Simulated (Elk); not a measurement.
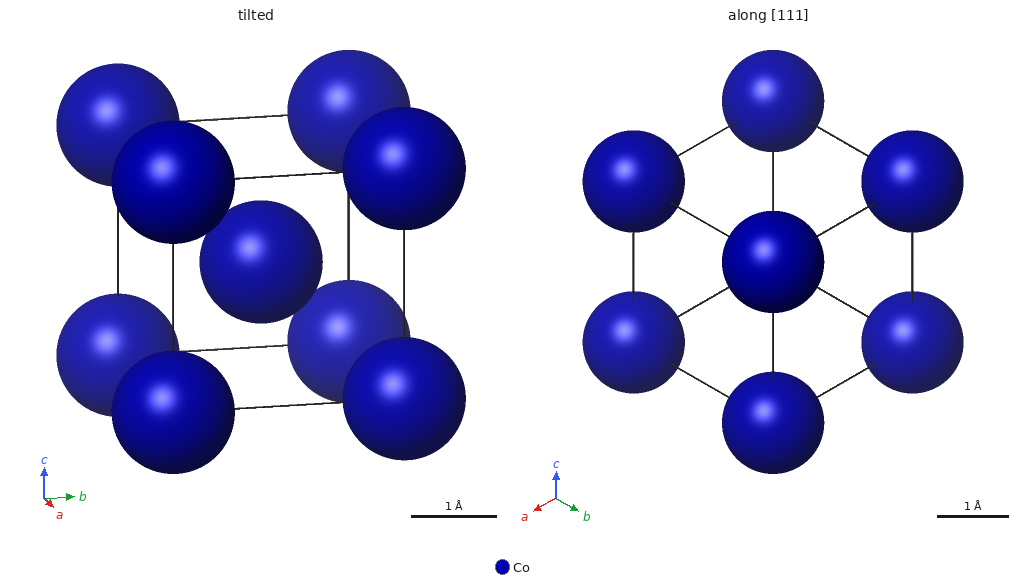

An orthographic spheres-only view of the structure, slightly off an axis and along [111]. Atoms at the boundary of the conventional unit cell (the box) are drawn once for each face, edge or corner they touch. Cell: a = 2.805 Å, b = 2.805 Å, c = 2.805 Å, α = 90.00°, β = 90.00°, γ = 90.00°.

Summary of the structure:

- The element is cobalt.
- The symmetry is that of Im-3m (No. 229), on a body-centred cubic lattice.
- It adopts the structure known as body-centred cubic (W type).
- The cell holds two atoms.
- Co is coordinated by eight Co in a cubic arrangement at about 2.4 Å.

Provenance: a structure listed in the Materials Project. Earlier steps of the study may have refined or changed the cell and positions. A calculation with Elk used it as input.

Time and hardware: the Elk run behind this took 2.5 min of wall time on one thread (processor not recorded).
